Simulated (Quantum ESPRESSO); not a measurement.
# Fe: band-structure run (part 2 of 2)

Continued. System: Fe (Im-3m, 1 atom in the cell). Method: Kohn-Sham DFT of a periodic cell, AM05, SG15 PBE 1.2, spin-polarised (Quantum ESPRESSO 7.5); cutoff 952.4 eV, 13×13×13 k-mesh, fermi-dirac of 0.05 eV, collinear spins. The structure derives from an entry of the Crystallography Open Database.

Geometry of the input (Å; fractional positions):
```
-1.4430  1.4430  1.4430
1.4430  -1.4430  1.4430
1.4430  1.4430  -1.4430
Fe 0.0000  0.0000  0.0000
```

## Log, continued
```
        k(   78) = (  -0.0000000  -0.1332347   0.6661734), wk =   0.0109240
        k(   79) = (   0.0666173  -0.0666173   0.6661734), wk =   0.0109240
        k(   80) = (  -0.7994081  -0.1332347  -0.1332347), wk =   0.0109240
        k(   81) = (   0.0000000   0.0000000   0.6661734), wk =   0.0027310
        k(   82) = (  -0.0000000  -0.0666173   0.7327907), wk =   0.0109240
        k(   83) = (  -0.7994081  -0.0666173  -0.0666173), wk =   0.0036413
        k(   84) = (  -0.0000000   0.0000000   0.7994081), wk =   0.0027310

     Dense  grid:     6459 G-vectors     FFT dimensions: (  25,  25,  25)

     WARNING: libxc functional with ID  120 depends
      on external parameters: check the user_guide of
      QE if you need to modify them or to check their
      default values.

     WARNING: libxc functional with ID  135 depends
      on external parameters: check the user_guide of
      QE if you need to modify them or to check their
      default values.
     Generating pointlists ...
     new r_m :   0.4125 (alat units)  1.9483 (a.u.) for type    1

     Initial potential from superposition of free atoms

     starting charge      15.9550, renormalised to      16.0000
     Starting wfcs are random

     Self-consistent Calculation

     iteration #  1     ecut=    70.00 Ry     beta= 0.30
     Davidson diagonalization with overlap
     ethr =  1.00E-02,  avg # of iterations =  8.6

     Threshold (ethr) on eigenvalues was too large:
     Diagonalizing with lowered threshold

     Davidson diagonalization with overlap
     ethr =  6.35E-04,  avg # of iterations =  1.9

     total energy              =    -236.28349254 Ry
     estimated scf accuracy    <       0.09510477 Ry

     total magnetization       =     2.41 Bohr mag/cell
     absolute magnetization    =     2.44 Bohr mag/cell

     iteration #  2     ecut=    70.00 Ry     beta= 0.30
     Davidson diagonalization with overlap
     ethr =  5.94E-04,  avg # of iterations =  1.2

     total energy              =    -236.30073042 Ry
     estimated scf accuracy    <       0.01189689 Ry

     total magnetization       =     2.50 Bohr mag/cell
     absolute magnetization    =     2.53 Bohr mag/cell

     iteration #  3     ecut=    70.00 Ry     beta= 0.30
     Davidson diagonalization with overlap
     ethr =  7.44E-05,  avg # of iterations =  1.4

     total energy              =    -236.30553329 Ry
     estimated scf accuracy    <       0.00564915 Ry

     total magnetization       =     2.47 Bohr mag/cell
     absolute magnetization    =     2.51 Bohr mag/cell

     iteration #  4     ecut=    70.00 Ry     beta= 0.30
     Davidson diagonalization with overlap
     ethr =  3.53E-05,  avg # of iterations =  1.4

     total energy              =    -236.30638797 Ry
     estimated scf accuracy    <       0.00007780 Ry

     total magnetization       =     2.39 Bohr mag/cell
     absolute magnetization    =     2.48 Bohr mag/cell

     iteration #  5     ecut=    70.00 Ry     beta= 0.30
     Davidson diagonalization with overlap
     ethr =  4.86E-07,  avg # of iterations =  3.9

     total energy              =    -236.30645216 Ry
     estimated scf accuracy    <       0.00003858 Ry

     total magnetization       =     2.38 Bohr mag/cell
     absolute magnetization    =     2.47 Bohr mag/cell

     iteration #  6     ecut=    70.00 Ry     beta= 0.30
     Davidson diagonalization with overlap
     ethr =  2.41E-07,  avg # of iterations =  1.3

     total energy              =    -236.30649176 Ry
     estimated scf accuracy    <       0.00000524 Ry

     total magnetization       =     2.35 Bohr mag/cell
     absolute magnetization    =     2.45 Bohr mag/cell

     iteration #  7     ecut=    70.00 Ry     beta= 0.30
     Davidson diagonalization with overlap
     ethr =  3.28E-08,  avg # of iterations =  1.7

     total energy              =    -236.30649381 Ry
     estimated scf accuracy    <       0.00000191 Ry

     total magnetization       =     2.34 Bohr mag/cell
     absolute magnetization    =     2.45 Bohr mag/cell

     iteration #  8     ecut=    70.00 Ry     beta= 0.30
     Davidson diagonalization with overlap
     ethr =  1.20E-08,  avg # of iterations =  1.8

     total energy              =    -236.30649621 Ry
     estimated scf accuracy    <       0.00000027 Ry

     total magnetization       =     2.34 Bohr mag/cell
     absolute magnetization    =     2.44 Bohr mag/cell

     iteration #  9     ecut=    70.00 Ry     beta= 0.30
     Davidson diagonalization with overlap
     ethr =  1.72E-09,  avg # of iterations =  2.7

     total energy              =    -236.30649672 Ry
     estimated scf accuracy    <       0.00000011 Ry

     total magnetization       =     2.34 Bohr mag/cell
     absolute magnetization    =     2.44 Bohr mag/cell

     iteration # 10     ecut=    70.00 Ry     beta= 0.30
     Davidson diagonalization with overlap
     ethr =  6.91E-10,  avg # of iterations =  1.1

     total energy              =    -236.30649673 Ry
     estimated scf accuracy    <          5.8E-09 Ry

     total magnetization       =     2.34 Bohr mag/cell
     absolute magnetization    =     2.44 Bohr mag/cell

     iteration # 11     ecut=    70.00 Ry     beta= 0.30
     Davidson diagonalization with overlap
     ethr =  3.60E-11,  avg # of iterations =  2.4

     total energy              =    -236.30649674 Ry
     estimated scf accuracy    <          4.4E-10 Ry

     total magnetization       =     2.34 Bohr mag/cell
     absolute magnetization    =     2.44 Bohr mag/cell

     iteration # 12     ecut=    70.00 Ry     beta= 0.30
     Davidson diagonalization with overlap
     ethr =  2.76E-12,  avg # of iterations =  2.9

     Magnetic moment per site  (integrated on atomic sphere of radius R)
     atom   1 (R=0.412)  charge= 14.4179  magn=  2.3772

     End of self-consistent calculation

     Number of k-points >= 100: set verbosity='high' to print the bands.

     the Fermi energy is    17.7398 ev

!    total energy              =    -236.30649674 Ry
     estimated scf accuracy    <          3.8E-11 Ry
     smearing contrib. (-TS)   =      -0.00072471 Ry
     internal energy E=F+TS    =    -236.30577203 Ry

     The total energy is F=E-TS. E is the sum of the following terms:
     one-electron contribution =     -97.64692546 Ry
     hartree contribution      =      56.78799085 Ry
     xc contribution           =     -24.62055602 Ry
     ewald contribution        =    -170.82628140 Ry

     total magnetization       =     2.34 Bohr mag/cell
     absolute magnetization    =     2.44 Bohr mag/cell

     convergence has been achieved in  12 iterations

     Forces acting on atoms (cartesian axes, Ry/au):

     atom    1 type  1   force =     0.00000000    0.00000000    0.00000000

     Total force =     0.000000     Total SCF correction =     0.000000

     Computing stress (Cartesian axis) and pressure

          total   stress  (Ry/bohr**3)                   (kbar)     P=     -183.57
  -0.00124785  -0.00000000  -0.00000000         -183.57       -0.00       -0.00
  -0.00000000  -0.00124785  -0.00000000           -0.00     -183.57       -0.00
  -0.00000000  -0.00000000  -0.00124785           -0.00       -0.00     -183.57

=------------------------------------------------------------------------------=
   JOB DONE.
=------------------------------------------------------------------------------=
```

## File pp_density.out
```
This program is part of the open-source Quantum ESPRESSO suite
     for quantum simulation of materials; please cite
         "P. Giannozzi et al., J. Phys.:Condens. Matter 21 395502 (2009);
         "P. Giannozzi et al., J. Phys.:Condens. Matter 29 465901 (2017);
         "P. Giannozzi et al., J. Chem. Phys. 152 154105 (2020);
          URL
     in publications or presentations arising from this work. More details at

     ./tmp/pwscf.save/

     WARNING: libxc functional with ID  120 depends
      on external parameters: check the user_guide of
      QE if you need to modify them or to check their
      default values.

     WARNING: libxc functional with ID  135 depends
      on external parameters: check the user_guide of
      QE if you need to modify them or to check their
      default values.

     IMPORTANT: XC functional enforced from input :
     Exchange-correlation= XC-000I-000I-120L-135L-000I-000I
                           (   0   0 120 135   0   0   0)
     Any further DFT definition will be discarded
     Please, verify this is what you really want

     G-vector sticks info
     --------------------
     sticks:   dense  smooth     PW     G-vecs:    dense   smooth      PW
     Sum         471     471    155                 6459     6459    1205

     Using Slab Decomposition

     Calling punch_plot, plot_num =   0
     Writing data to file  density.dat
     Reading data from file  density.dat

     Writing data to be plotted to file density.cube
     Plot Type: 3D                     Output format: Gaussian cube

=------------------------------------------------------------------------------=
   JOB DONE.
=------------------------------------------------------------------------------=
```

## File pp_potential.out
```
This program is part of the open-source Quantum ESPRESSO suite
     for quantum simulation of materials; please cite
         "P. Giannozzi et al., J. Phys.:Condens. Matter 21 395502 (2009);
         "P. Giannozzi et al., J. Phys.:Condens. Matter 29 465901 (2017);
         "P. Giannozzi et al., J. Chem. Phys. 152 154105 (2020);
          URL
     in publications or presentations arising from this work. More details at

     ./tmp/pwscf.save/

     WARNING: libxc functional with ID  120 depends
      on external parameters: check the user_guide of
      QE if you need to modify them or to check their
      default values.

     WARNING: libxc functional with ID  135 depends
      on external parameters: check the user_guide of
      QE if you need to modify them or to check their
      default values.

     IMPORTANT: XC functional enforced from input :
     Exchange-correlation= XC-000I-000I-120L-135L-000I-000I
                           (   0   0 120 135   0   0   0)
     Any further DFT definition will be discarded
     Please, verify this is what you really want

     G-vector sticks info
     --------------------
     sticks:   dense  smooth     PW     G-vecs:    dense   smooth      PW
     Sum         471     471    155                 6459     6459    1205

     Using Slab Decomposition

     Calling punch_plot, plot_num =  11
     Writing data to file  potential.dat
     Reading data from file  potential.dat

     Writing data to be plotted to file potential.cube
     Plot Type: 3D                     Output format: Gaussian cube

=------------------------------------------------------------------------------=
   JOB DONE.
=------------------------------------------------------------------------------=
```

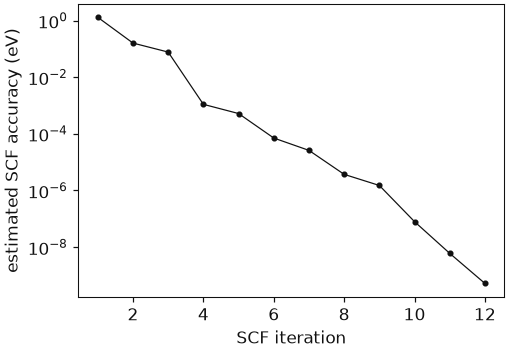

Fig. 1: Convergence of the self-consistent field: estimated SCF accuracy against the iteration. The field takes 12 iterations in all.

## Results in brief

| quantity | value |
| --- | --- |
| outcome | converged |
| space group (tolerance 0.01 Å) | Im-3m (229) |
| electrons treated | 16 |
| free energy | −3215.1137 eV |
| gap on the k-point mesh | none (metallic) |
| net moment of the cell | 2.34 μB |
| integrated absolute moment | 2.44 μB |
| pressure | −18.36 GPa |
| largest force (length of the vector) | under 0.001 eV/Å |
| wall time | 57 s |
| peak memory | 0.09 GiB |

## Remarks

Further notes kept with the run: potentials made for another functional. Points of doubt noted for this run: potentials made for another functional. The cell is under a tension of 18.4 GPa at this level, so it is not at its volume of zero pressure.

Hardware: one thread of Arm Neoverse V1. The host was shared with other jobs.
